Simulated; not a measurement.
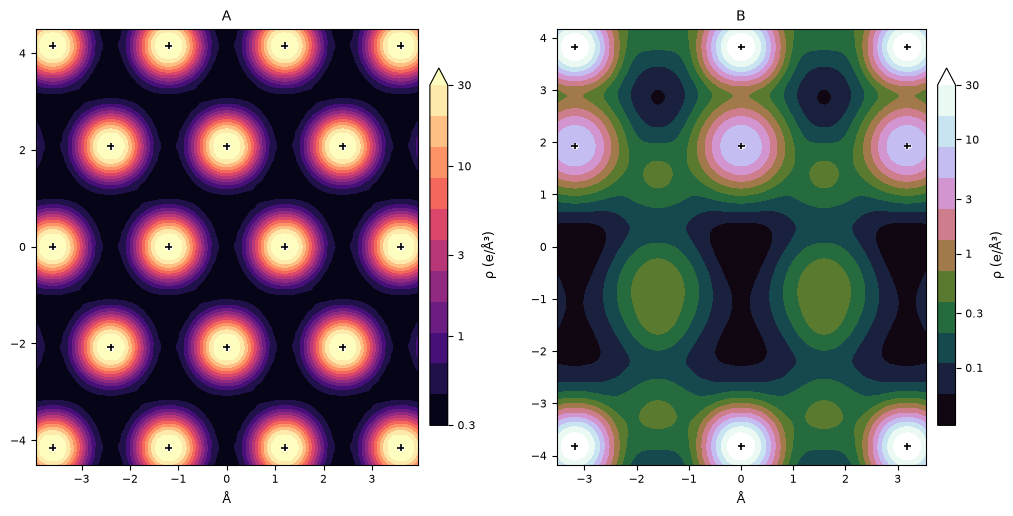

The valence pseudo-density of 2 systems, each on a plane through atoms (crosses mark nuclei in the plane).

These are results of an electronic-structure code, Kohn-Sham DFT of a periodic cell, r2SCAN, built-in PAW, not measurements.

System 1: CoO, the (100) plane of the conventional cell. Space group R3m; a cell that goes back to a database of computed crystals (as listed there, or changed since), not necessarily the ambient phase; computed pressure about 7 GPa in this cell; spin-polarised.

```xyz
6
Lattice="3.1829 0.0000 0.0000 -1.5915 2.7565 0.0000 0.0000 0.0000 7.6477" Properties=species:S:1:pos:R:3 pbc="T T T"
Co    1.5915    0.9188    2.5414
Co    0.0000    1.8377    5.0906
Co    0.0000    0.0000    7.6399
O     1.5915    0.9188    0.6451
O     0.0000    1.8377    3.1944
O     0.0000    0.0000    5.7436
```

System 2: Ni, the (001) plane of the conventional cell. Space group P6₃/mmc; a cell that goes back to a database of computed crystals (as listed there, or changed since), not necessarily the ambient phase; computed pressure about 15 GPa in this cell; spin-polarised.

```cif
data_structure
_symmetry_space_group_name_H-M 'P 1'
_symmetry_Int_Tables_number 1
_cell_length_a 2.3980
_cell_length_b 2.3980
_cell_length_c 3.9897
_cell_angle_alpha 90.000
_cell_angle_beta 90.000
_cell_angle_gamma 120.000
_cell_volume 19.87
loop_
_atom_site_label
_atom_site_type_symbol
_atom_site_fract_x
_atom_site_fract_y
_atom_site_fract_z
_atom_site_occupancy
Ni1 Ni 0.66667 0.33333 0.75000 1
Ni2 Ni 0.33333 0.66667 0.25000 1
```

> Which map belongs to which system?

Panel A is system 2, Ni: the plane holds Ni. Ni–Ni (2.40 Å): ρ at the midpoint is about 0.35 e/Å³. Panel B is system 1, CoO: the plane holds Co and O. Co–O (1.90 Å): ρ at the midpoint is about 0.73 e/Å³.

Run times: of two timed runs behind this (r2SCAN single point; inputs of 2 atoms), the shorter took 16 s of wall time and the longer 22 s, on 2 threads of Arm Neoverse V1. Launch command: `dft run input.yaml --threads 2 --pin off --max-ram 5632MiB --backend cpu --events-out ev --progress --plain --runs-dir out`. The hosts were shared with other jobs. The program was a development build.
